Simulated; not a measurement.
Run report: CsLiWO$_{4}$, single-point calculation

The run: single-point calculation of CsLiWO$_{4}$ (I-4, 7 atoms in the cell). Method and program: DFT PBE+D3(BJ), scalar-relativistic, plane waves, PAW, no spin polarisation.

The structure derives from a Materials Project entry. Figures and captions count atoms from 1; the log counts them from 0 in places.

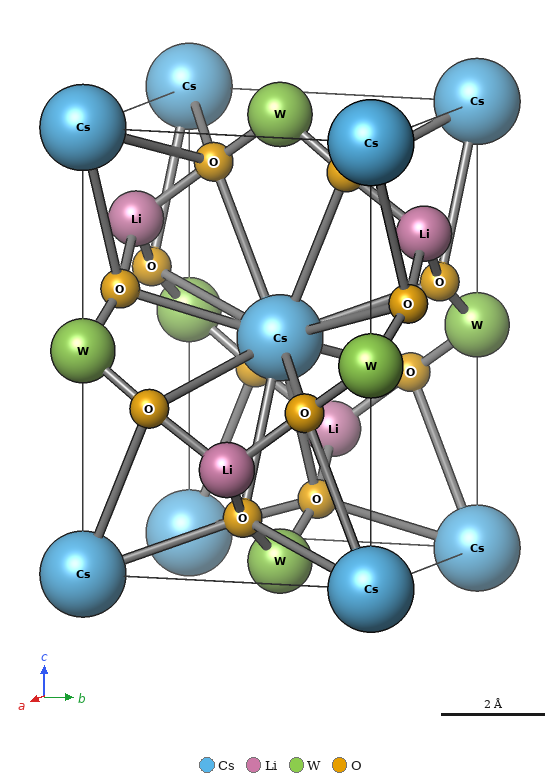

**Figure 1.** The structure (ball-and-stick view of the cell 2 times as large as that of the calculation, set on its symmetry axes, seen slightly off an axis).

The input:
```yaml
crystal:
  lattice:
    - [-2.998535, 2.998535, 4.408438]
    - [2.998535, -2.998535, 4.408438]
    - [2.998535, 2.998535, -4.408438]
  atoms:
    - { symbol: Cs, position: [0.0, 0.0, 0.0] }
    - { symbol: Li, position: [0.75, 0.25, 0.5] }
    - { symbol: W, position: [0.5, 0.5, 0.0] }
    - { symbol: O, position: [0.626996, 0.421421, 0.284246] }
    - { symbol: O, position: [0.137175, 0.34275, 0.715754] }
    - { symbol: O, position: [0.578579, 0.862825, 0.205575] }
    - { symbol: O, position: [0.65725, 0.373004, 0.794425] }
basis:
  ecutwfc: 420
kpoints:
  mp_grid: { grid: [4, 4, 4] }
hamiltonian:
  xc: pbe
  dispersion: d3bj
scf:
  occupations: { method: gaussian, width: 0.1 }
output:
  forces: true
  stress: true
  eigenvalues: true
```

Run on 2 threads of Arm Neoverse V1, 24 GiB of memory available, shared host.

Launched with:
```bash
dft run input.yaml --threads 2 --pin off --max-ram 5120MiB --backend cpu --events-out ev --progress --plain --runs-dir out
```

What the program printed:
```
Engine: dft, aarch64-unknown-linux-gnu
Pseudopotentials: kind: paw
Pseudopotential: Cs, paw, valence charge 9, recommended cutoff 420 eV (normal), Cs.paw
Pseudopotential: Li, paw, valence charge 3, recommended cutoff 420 eV (normal), Li.paw
Pseudopotential: W, paw, valence charge 14, recommended cutoff 420 eV (normal), W.paw
Pseudopotential: O, paw, valence charge 6, recommended cutoff 420 eV (normal), O.paw
Functional definition: PBE
  parameter kappa = 0.804
  parameter beta = 0.06672455060314922
  exchange = pbe_x(kappa = kappa, mu = beta*pi^2/3)
  correlation = pbe_c(beta = beta)
Crystal: 7 atoms, lattice volume = 158.549 Å³
Basis set: ecut = 420 eV, 3063 PW (Γ), exchange–correlation on 90×90×90 points (8 copies of the dense FFT grid, shifted against one another)
Bands: 32, of which v1, the nominal top of the filled ones, is band 25 counted from 1 (24 counted from 0)
Symmetry: 4 space group operations
Space group: I-4 (ITA 82), of the structure as read, at distance tolerance 5.4e-5 Å
k-points: 14 of 64 (time reversal used)
Non-local potential: Cs, projectors of the file, l = 0: 3, l = 1: 2, l = 2: 2, l = 3: 2
Non-local potential: Li, projectors of the file, l = 0: 3, l = 1: 2, l = 2: 1
Non-local potential: W, projectors of the file, l = 0: 3, l = 1: 2, l = 2: 2, l = 3: 1
Non-local potential: O, projectors of the file, l = 0: 2, l = 1: 2, l = 2: 1
PAW form: soft (Blöchl's): semilocal exchange-correlation on the pseudo side does not see the compensation charge
PAW one-centre angular grid: Cs, 194 points (default); XC on 64 Gauss nodes
PAW one-centre angular grid: Li, 110 points (default); XC on 64 Gauss nodes
PAW one-centre angular grid: W, 590 points (default); XC on 64 Gauss nodes
PAW one-centre angular grid: O, 110 points (default); XC on 64 Gauss nodes
Initial density: superposition of atomic densities (neutral atoms: chi_scale 0, normalization atom), corrected by the library's trained network
Initial wavefunctions: pseudopotential atomic-orbital guess
Functional: x = pbe(κ = 0.804, μ = 0.2195149727645171), c = pbe(β = 0.06672455060314922)
SCF iter   1: F=—  HF=-18536.966105 eV  |F-HF|=—  |Δ(HF+E_count)|=         —  Δρ=1.12e-3  dr2=1.31e-3  ethr=1.77e-3  ⟨swp⟩=6.2  Hψ=2030  notcnv=0
preconditioner: auto → Resta (q_TF=auto, 2.251 Å⁻¹)  ε∞=3.3  [insulator: Δε(μ)=4.504 eV  Ē_g=12.190 eV  σ=0.100 eV  W_gap=1.00  n_scr=26 (ndim 8)  ℏωp=18.7 eV  f_vac=0.209  D(μ)=0.00/eV (n_scr^D=0)  ε∞_Penn≈3.3]
SCF iter   2: F=—  HF=-18536.967614 eV  |F-HF|=—  |Δ(HF+E_count)|=   1.51e-3  Δρ=5.74e-4  dr2=4.34e-4  ethr=2.61e-6  ⟨swp⟩=2.3  Hψ=896  notcnv=0
SCF iter   3: F=—  HF=-18536.968483 eV  |F-HF|=—  |Δ(HF+E_count)|=   8.69e-4  Δρ=1.18e-4  dr2=5.59e-5  ethr=8.69e-7  ⟨swp⟩=2.0  Hψ=678  notcnv=0
automatic band count: iteration 3 solves 31 bands in place of 32: the levels show a gap, and the empty bands left out lie too high to hold charge; the band table lists the bands solved (type scf.n_extra_bands for more)
SCF iter   4: F=—  HF=-18536.968540 eV  |F-HF|=—  |Δ(HF+E_count)|=   5.68e-5  Δρ=6.84e-5  dr2=1.05e-5  ethr=1.12e-7  ⟨swp⟩=2.1  Hψ=607  notcnv=0
SCF iter   5: F=—  HF=-18536.968541 eV  |F-HF|=—  |Δ(HF+E_count)|=   1.28e-6  Δρ=1.15e-4  dr2=2.18e-5  ethr=2.10e-8  ⟨swp⟩=2.0  Hψ=700  notcnv=0
SCF iter   6: F=—  HF=-18536.968536 eV  |F-HF|=—  |Δ(HF+E_count)|=   4.84e-6  Δρ=1.16e-5  dr2=1.82e-7  ethr=2.10e-8  ⟨swp⟩=2.0  Hψ=694  notcnv=0
SCF iter   7: F=-18536.968536 eV  HF=-18536.968536 eV  |F-HF|=7.93e-9  |Δ(HF+E_count)|=   1.10e-7  Δρ=3.74e-6  dr2=1.64e-8  ethr=2.00e-10  ⟨swp⟩=6.9  Hψ=1827  notcnv=0
SCF 1 converged in 7 iterations: F = -18536.968536 eV  dr2 = 1.64e-8
  greatest PAW one-centre occupation: 1.000 electrons in one spin orbital (limit 2), on the Li atom at site 1 (counted from 0), in its partial waves of l = 0
```

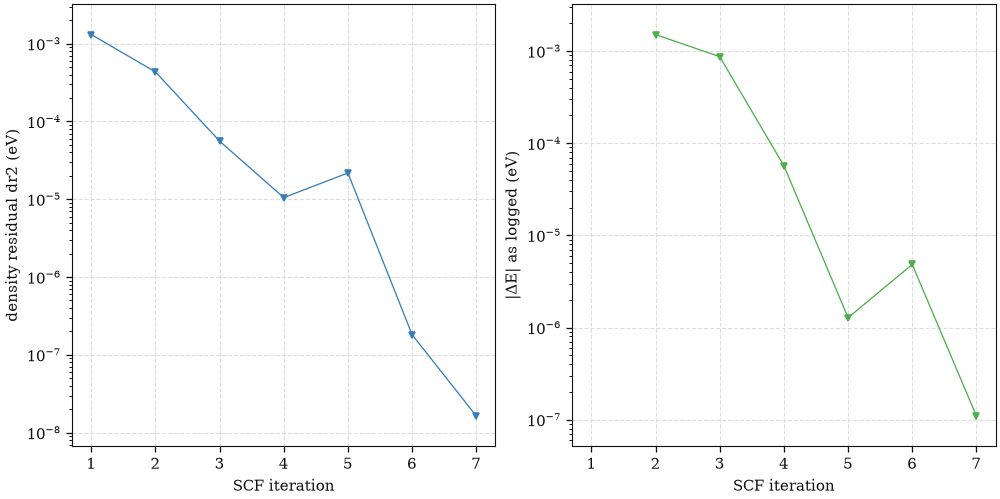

**Figure 2.** Convergence of the self-consistent field: density residual dr2 and size of the energy change against the SCF iteration. The residual comes down, with one marked jump up, by a factor of about 2, at step 5.

```
SCF converged after 7 iterations
Free energy (F): -18536.968536 eV
Harris-Foulkes:  -18536.968536 eV  (|F-HF|=7.93e-9)
Internal energy: -18536.968536 eV  (E = F + TS)
E sigma→0 (E₀):  -18536.968536 eV
Fermi energy:    3.986543 eV
--- Per-component energies (eV) ---
  E_band       = -609.081468
  E_kinetic    = 1304.805361
  E_local      = -4637.742012  (includes V_loc(G=0)·N_el)
  E_nonlocal   = 187.924630
  E_hartree    = 1793.007976
  E_xc         = -744.341972
  E_vxc        = -751.274366  (∫ρ·V_xc dr)
  E_paw        = -14280.705281  (= ΣΔE_a)
  E_vpaw       = -298.816771  (= ΣTr[D̂ρ^β])
  E_aug_tail   = 0.009697  (compensation charges beyond the density's cutoff)
  E_ewald      = -2159.094753
  E_disp       = -0.832183  (pairwise vdW)
  E_smearing   = -0.000000  (= −TS)
  E_closure    = -0.000000  (closes the sum)
  Σ components = -18536.968536   (vs F -18536.968536, Δ=0.00e0)
--- Forces (eV/Å), atoms counted from 1 ---
  atom   1  Cs     0.00000000    -0.00000000     0.00000000
  atom   2  Li    -0.00000000     0.00000000     0.00000000
  atom   3  W     -0.00000000     0.00000000     0.00000000
  atom   4  O     -0.11667932    -0.89367246     0.56861838
  atom   5  O      0.11667932     0.89367246     0.56861838
  atom   6  O     -0.89367246     0.11667932    -0.56861838
  atom   7  O      0.89367246    -0.11667932    -0.56861838
  max |Σ_I F_I| component: 2.22e-16 eV/Å
--- Stress (GPa, compression-positive) ---
       -3.702208       0.000009       0.000000
       -0.000009      -3.702208       0.000000
        0.000000       0.000000      -3.957867
  P = ⅓ Tr σ = -3.7874 GPa (-37.874 kbar)
--- Band table (eV; the first three rows and the last of 14) ---
  k-point 0: bands = ["-71.3447", "-40.0544", "-35.7515", "-35.7515", "-35.7438", "-17.4765", "-14.3921", "-13.8117", "-13.7780", "-13.7780", "-4.3092", "-4.3047", "-4.3047", "-1.1593", "-1.0806", "-1.0650", "-1.0381", "-1.0381", "-0.9988", "0.4847", "0.5137", "0.5137", "1.6607", "1.7377", "1.7377", "6.2338", "6.7506", "6.7779", "8.3940", "8.3940", "8.4994"]
  k-point 1: bands = ["-71.3447", "-40.0544", "-35.7515", "-35.7515", "-35.7438", "-17.4718", "-14.3601", "-13.8219", "-13.8068", "-13.7811", "-4.3292", "-4.3144", "-4.3084", "-1.3961", "-1.2485", "-1.1780", "-1.0207", "-0.9700", "-0.6412", "0.4313", "0.7641", "0.8262", "1.5001", "1.5980", "1.6341", "6.6196", "6.9194", "7.1351", "8.1318", "8.2863", "8.4186"]
  k-point 2: bands = ["-71.3447", "-40.0544", "-35.7515", "-35.7515", "-35.7438", "-17.4679", "-14.3126", "-13.8804", "-13.7983", "-13.7879", "-4.3357", "-4.3306", "-4.3260", "-1.4516", "-1.3051", "-1.2879", "-1.1623", "-0.8579", "-0.4902", "0.5588", "1.0664", "1.1256", "1.3184", "1.4415", "1.4501", "6.5858", "7.0651", "7.7233", "8.0171", "8.1603", "8.4545"]
  k-point 13: bands = ["-71.3447", "-40.0544", "-35.7515", "-35.7515", "-35.7439", "-17.4693", "-14.3278", "-13.8930", "-13.7770", "-13.7770", "-4.3397", "-4.3192", "-4.3192", "-1.5272", "-1.2346", "-1.2346", "-1.1336", "-0.9172", "-0.5820", "0.5755", "1.1054", "1.1054", "1.3242", "1.4463", "1.4463", "6.5731", "7.0421", "7.8747", "8.1557", "8.2678", "8.2678"]
```

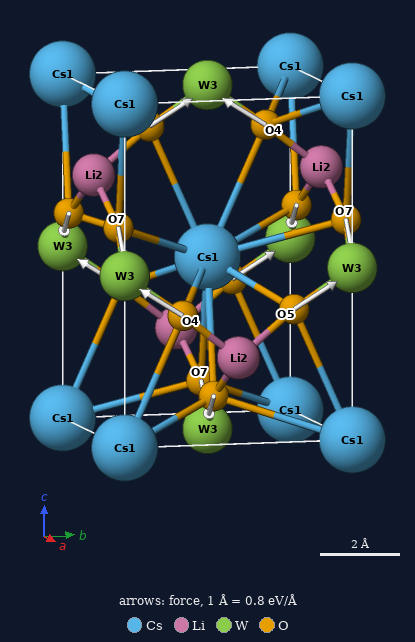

**Figure 3.** Forces on the atoms as white arrows (ball-and-stick view of the cell 2 times as large as that of the calculation, set on its symmetry axes, seen slightly off an axis; atoms are numbered from 1 in the order of the input). The largest act on all 4 O atoms (1.07 eV/Å). The geometry is not a stationary point of this energy.

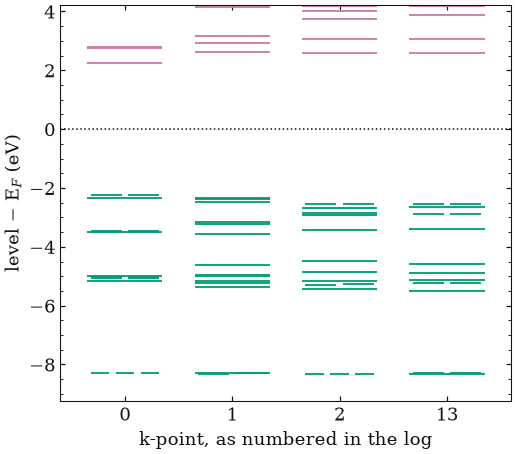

**Figure 4.** Kohn–Sham levels near the Fermi level (dotted) at the few k-points that the log prints; levels within 0.02 eV of each other stand side by side. Among these points the highest filled and lowest empty levels are 4.50 eV apart, which is the gap on the mesh.

Summary:

```json
{"quantity": "outcome", "value": "converged"}
{"quantity": "space group (tolerance 0.01 Å)", "value": "I-4 (82)"}
{"quantity": "electrons treated", "value": "50"}
{"quantity": "free energy", "value": "−18536.9685 eV"}
{"quantity": "Fermi energy", "value": "3.987 eV"}
{"quantity": "gap on the k-point mesh", "value": "4.50 eV"}
{"quantity": "pressure", "value": "−3.79 GPa"}
{"quantity": "largest force (length of the vector)", "value": "1.066 eV/Å"}
{"quantity": "wall time", "value": "3.4 s (CPU time 6.5 s)"}
{"quantity": "peak memory", "value": "0.41 GiB"}
```

Spin–orbit coupling is left out, which matters for W.
